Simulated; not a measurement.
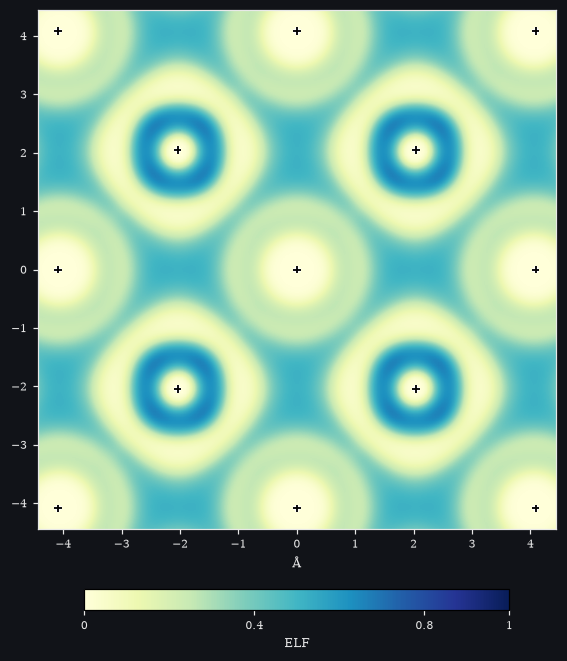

The ELF on a plane through atoms (crosses mark nuclei in the plane).

These are results of Kohn-Sham DFT of a periodic cell, r2SCAN, built-in PAW, not measurements.

Candidates:
A. Ti$_{2}$Ag, a = 2.89 Å, b = 2.89 Å, c = 11.58 Å, α = 90.00°, β = 90.00°, γ = 90.00°. Space group I4/mmm; a cell that goes back to a database of computed crystals (as listed there, or changed since), not necessarily the ambient phase; computed pressure about 9 GPa in this cell.
B. Ti$_{3}$In, a = 4.09 Å, b = 4.09 Å, c = 8.73 Å, α = 90.00°, β = 90.00°, γ = 90.00°. Space group I4/mmm; a cell that goes back to a database of computed crystals (as listed there, or changed since), not necessarily the ambient phase.

Which candidate gave the map?

Candidate B: Ti$_{3}$In on the (001) plane of the conventional cell, which holds In and Ti. Ti–In (2.89 Å): the ELF is about 0.35 at the midpoint.

Of two timed runs behind this (r2SCAN single point; inputs of 3 to 4 atoms), the shorter took 19 s of wall time and the longer 27 s, on 2 threads of Arm Neoverse V1. The hosts were shared, and the program was a development build.
